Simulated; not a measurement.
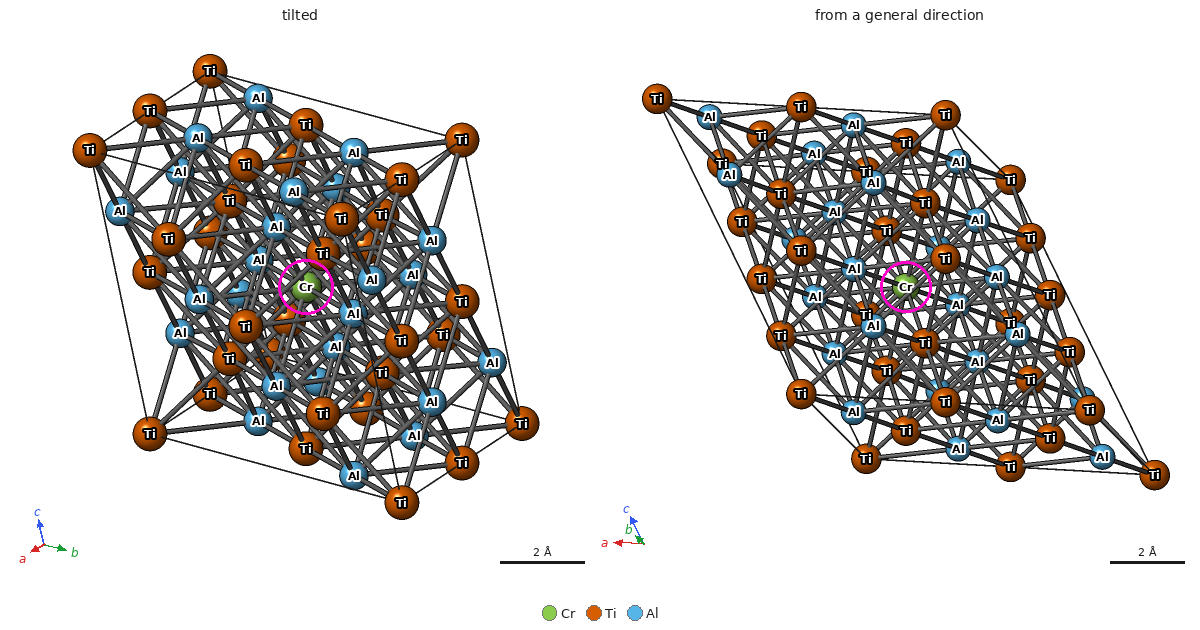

The crystal in a ball-and-stick representation, seen slightly off an axis and from a general direction. The supercell is outlined; an atom on or near a face, edge or corner is repeated at each equivalent position. The host is TiAl, in a cell of 32 sites, and the cell is neutral. A ring marks the defect's site.

Question: Describe the defect.

Answer: Chromium on a titanium site (a substitutional impurity). It is bonded to eight Al and four Ti in a cuboctahedral arrangement (about 2.8 Å to Al, 2.8 Å to Ti).

Results below were computed with an electronic-structure code, DFT PBE, scalar-relativistic, plane waves, PAW; the settings were plane-wave cutoff 420 eV, Brillouin-zone sampling on a 4×4×4 mesh, Gaussian smearing of 0.1 eV, collinear spins.

Question: Does a spin moment come with the defect?

Answer: Yes, 0.3 μB in the cell.

The atoms were relaxed in the host's cell with DFT PBE, scalar-relativistic, plane waves, PAW.

Cost: the PBE relaxation behind this (32 atoms in its input) took 9.9 min on 4 threads of Arm Neoverse V1, with a peak memory of 3 GiB. The machine was shared, so the time is rough. The program was a development build.
